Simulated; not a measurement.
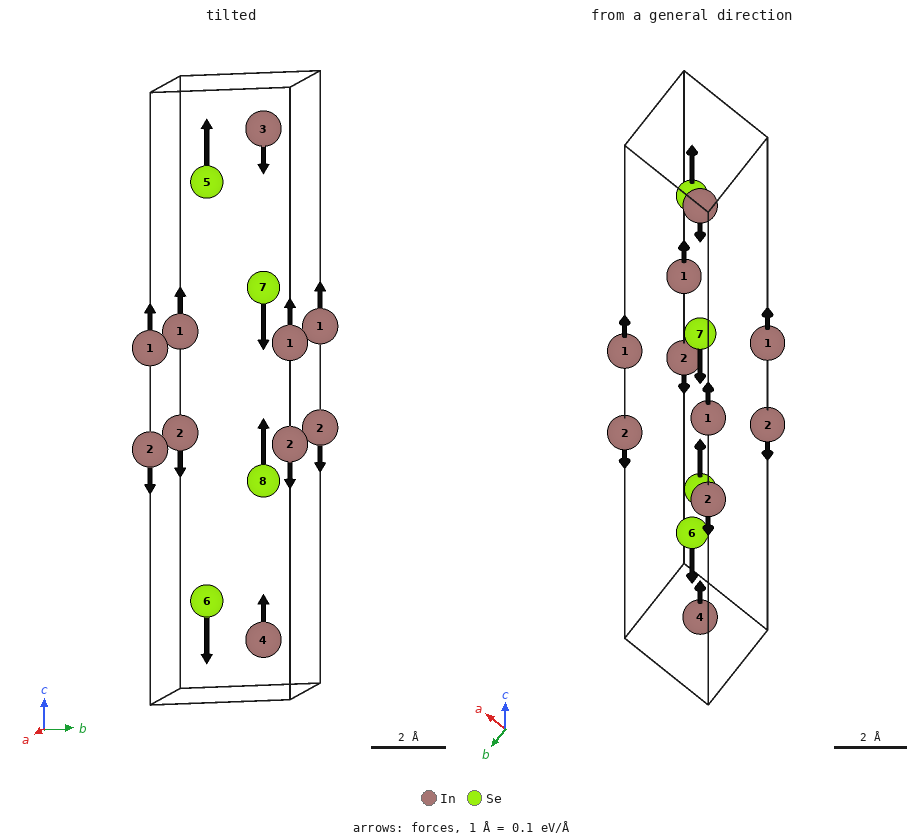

Spheres-only representation of a periodic structure, projected slightly off an axis and from a general direction. The box is the simulation cell; atoms on or close to its faces, edges and corners are drawn wherever they repeat. The arrows are the computed forces on the atoms.

System: InSe. Electronic-structure method: unnamed code, DFT, PBE0, plane waves, PAW. Parameters: plane waves to 420 eV, Brillouin-zone sampling on a 6×6×2 mesh, no spin polarisation.

Q: Is the structure at a minimum of the energy?

A: No. The atoms still feel forces of up to about 0.13 eV/Å, above a usual threshold of 0.01 to 0.03 eV/Å.

Q: Where is the maximum force, and how large is it?

A: All Se atoms, about 0.13 eV/Å.

Q: List the mean force on each species.

A: Mean magnitudes: about In 0.079 eV/Å, Se 0.13 eV/Å.

The model was built from a structure listed in the Materials Project. Earlier steps of the study, as a rule a relaxation of our own, may have changed the cell and positions, so they can lie some per cent off the listed ones. It was run through an electronic-structure code as a DFT input.

The PBE0 single point behind this (8 atoms in its input) took 6.1 min on 4 threads of Arm Neoverse V1, with a peak memory of 3.9 GiB. The command was `dft run input.yaml --threads 4 --pin off --max-ram 5529MiB --backend cpu --events-out ev --progress --plain --runs-dir out`. The host was shared with other jobs. The program was a development build.
